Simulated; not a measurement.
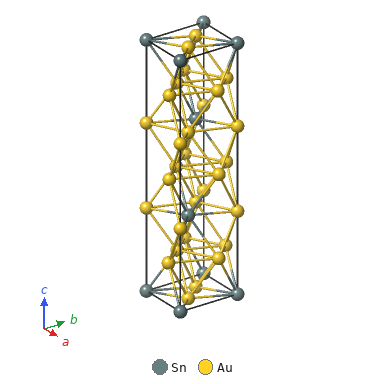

System: SnAu₅, space group R32 (No. 155). The picture shows the conventional cell.

The given structure:
```xyz
6
Lattice="2.5460 1.4699 4.7777 -2.5460 1.4699 4.7777 0.0000 -2.9399 4.7777" Properties=species:S:1:pos:R:3 pbc="T T T"
Sn    0.0000    0.0000    0.0000
Au    0.0000    0.0000    9.5931
Au    0.0000    0.0000    4.7399
Au    0.8309   -1.4391    7.1665
Au    0.8309    1.4391    7.1665
Au   -1.6618    0.0000    7.1665
```

Method: volume and cell lengths of one structure relaxed by several density functionals; plane waves with PAW datasets, Γ-centred k mesh. All runs: no spin polarisation.

occupations Gaussian; smearing width 0.1 eV.

The space group named is that of the starting cell.

What does the calculation give for the volume by functional? The cases: PBE; LDA.

LDA gives 17.41 Å³/atom, PBE 18.91 Å³/atom.

```json
{"functional": "PBE", "volume (Å³/atom)": "18.91"}
{"functional": "LDA", "volume (Å³/atom)": "17.41"}
```

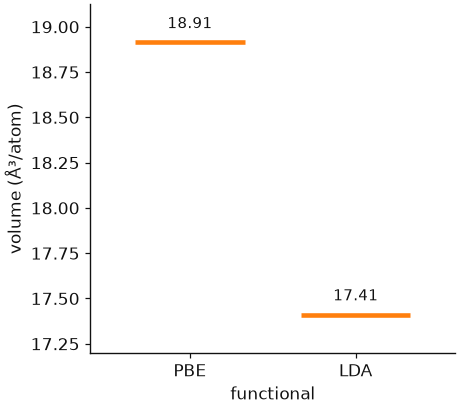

Wall-clock times with 6 atoms in the input, where recorded: LDA cell relaxation, 6.5 min on 2 threads of Arm Neoverse V2; PBE cell relaxation, 9.1 min on one thread of Arm Neoverse V1. The times give a sense of scale, and aren't a controlled comparison. The hosts were shared with other jobs. The program was a development build.
